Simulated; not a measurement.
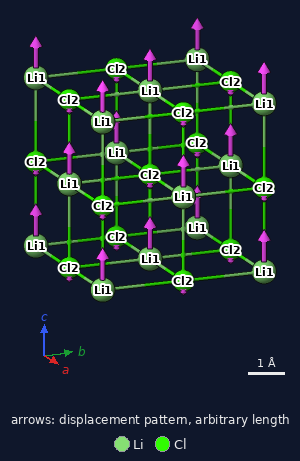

The lowest optical mode of crystalline LiCl relaxed at 2 GPa, space group Fm-3m (No. 225), at the zone centre. The pink arrows give the relative displacements of the atoms. Style: ball-and-stick. Shown: the conventional cell (4 times the calculation's cell), slightly off an axis. Lengths and directions refer to the drawn axes.

Theory: DFT PBEsol, scalar-relativistic, plane waves, PAW. Set-up: plane-wave cutoff 420 eV; k-point mesh 8 × 8 × 8; occupations fixed; target pressure 2 GPa; no spin polarisation.

Frequencies are those without the non-analytic (LO–TO) term.

> Is the structure stable against all modes at this point?

Yes: this softest mode has a real frequency, and so have all others here. That speaks for this wave vector alone: the rest of the zone isn't judged here. This is the T₁u mode (triply degenerate; one member of the set is drawn) at 240 cm⁻¹, the only optical level, infrared-active by symmetry. The Li sublattice moves against the Cl sublattice, along c; it stretches short Cl–Li bonds (2.49 Å); the kinetic energy is shared as Li 84 %, Cl 16 %. Its infrared intensity is 16 (D/Å)²/amu for the set. The value is the transverse one; the longitudinal partner lies at 419 cm⁻¹.

Timing: the PBEsol phonon run behind this needed 11 s on one thread (processor not recorded). The command was `dft run input.yaml --threads 1 --pin off --max-ram 1228MiB --backend cpu --events-out ev --progress --plain --runs-dir out`. The program was a development build.
